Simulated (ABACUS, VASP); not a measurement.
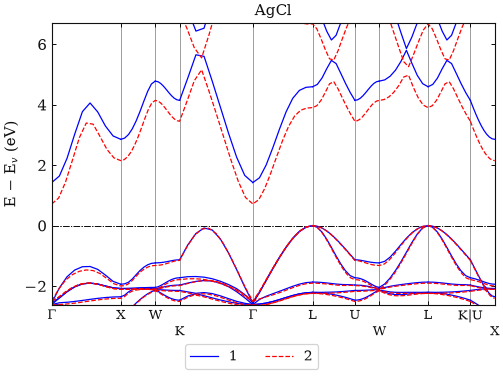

Band structures of rocksalt AgCl, space group Fm-3m, 2 atoms in the primitive cell (cubic a = 5.470 Å), by two methods on the same cell. Each is counted from its own valence-band top.

**Which curve is which? The methods: r2SCAN (VASP), PBEsol (ABACUS).**

1 is r2SCAN (VASP); 2 is PBEsol (ABACUS). r2SCAN (VASP) gives a gap of 1.43 eV along the path and PBEsol (ABACUS) gives a gap of 0.72 eV along the path.

Settings. r2SCAN (VASP): VASP PAW PBE potentials, release 64 (Ag, Cl), no spin polarisation, no spin-orbit coupling, 8×8×8 k mesh, 520 eV cutoff, Gaussian smearing of 0.02 eV (VASP 6.6.1). PBEsol (ABACUS): PseudoDojo NC SR 0.5 PBE stringent, no spin polarisation, no spin-orbit coupling, 1116 eV cutoff, Fermi-Dirac smearing of 0.05 eV (ABACUS).

The two runs differ in program as well. LDA, GGA and most meta-GGA functionals understate gaps. PBEsol (ABACUS): the density is read from an earlier self-consistent run, whose mesh may be coarse. PBEsol (ABACUS): the potentials were made for another functional. r2SCAN (VASP): the PAW data sets were made with another functional.

Wall times: ABACUS, 12 s on 4 MPI ranks of Intel Xeon Platinum 8488C (Sapphire Rapids). Each time covers all that its run computed. The hosts were shared, so the times are rough.
